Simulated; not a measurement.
A periodic structure is given below.

```cif
data_structure
_symmetry_space_group_name_H-M 'P 1'
_symmetry_Int_Tables_number 1
_cell_length_a 7.4930
_cell_length_b 4.3261
_cell_length_c 4.3261
_cell_angle_alpha 90.000
_cell_angle_beta 125.264
_cell_angle_gamma 90.000
_cell_volume 114.50
loop_
_atom_site_label
_atom_site_type_symbol
_atom_site_fract_x
_atom_site_fract_y
_atom_site_fract_z
_atom_site_occupancy
Ga1 Ga 0.00000 0.00000 0.00000 1
Sb1 Sb 0.25000 0.50000 0.21731 1
Ga2 Ga 0.50000 0.50000 0.00000 1
Sb2 Sb 0.75000 0.00000 0.21731 1
```

Describe what this structure looks like.

The solid is GaSb. The lattice is base-centred monoclinic and the space group Cm (No. 8). Cell content 2 Ga, 2 Sb; Z = 2. Each Ga atom is coordinated by four Sb in a distorted tetrahedral arrangement at 2.54 to 2.77 Å. Each Sb atom is coordinated by four Ga in a distorted tetrahedral arrangement at 2.54 to 2.77 Å. The bonds build a three-dimensional framework.

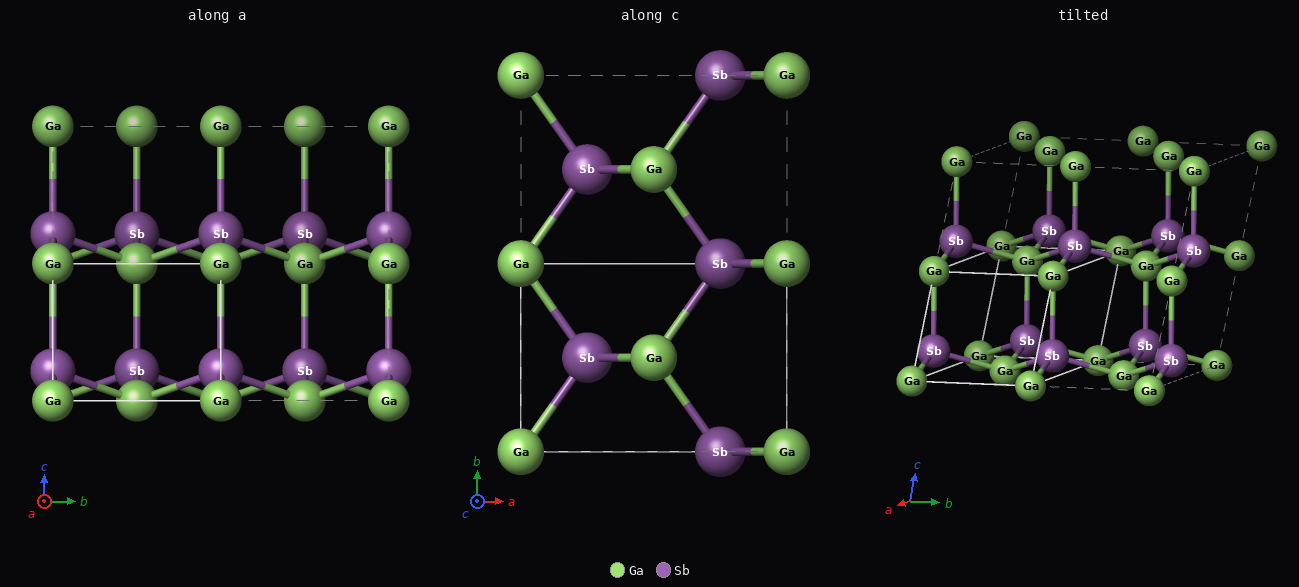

Figure: ball-and-stick view along the a axis, along the c axis and slightly off an axis. The picture spans 1×2×2 cells, one conventional unit cell being drawn with solid lines.

The structure was taken from a structure as deposited in the Crystallography Open Database. The cell was then strained or its atoms displaced on purpose. It went into a calculation with the program.

At this level of theory the cell isn't at rest (force components up to 0.8 eV/Å), so its distances can differ from those at equilibrium, the more so the softer the solid.

Cost: the PBEsol single point behind this (2 atoms in its input) took 31 s on one thread of Intel Xeon 6975P-C (Granite Rapids), with a peak memory of 1 GiB. Command: `dft run input.yaml --threads 1 --pin off --max-ram 2560MiB --backend cpu --events-out ev --progress --plain --runs-dir out`. The host was shared with other jobs. The program was a development build.
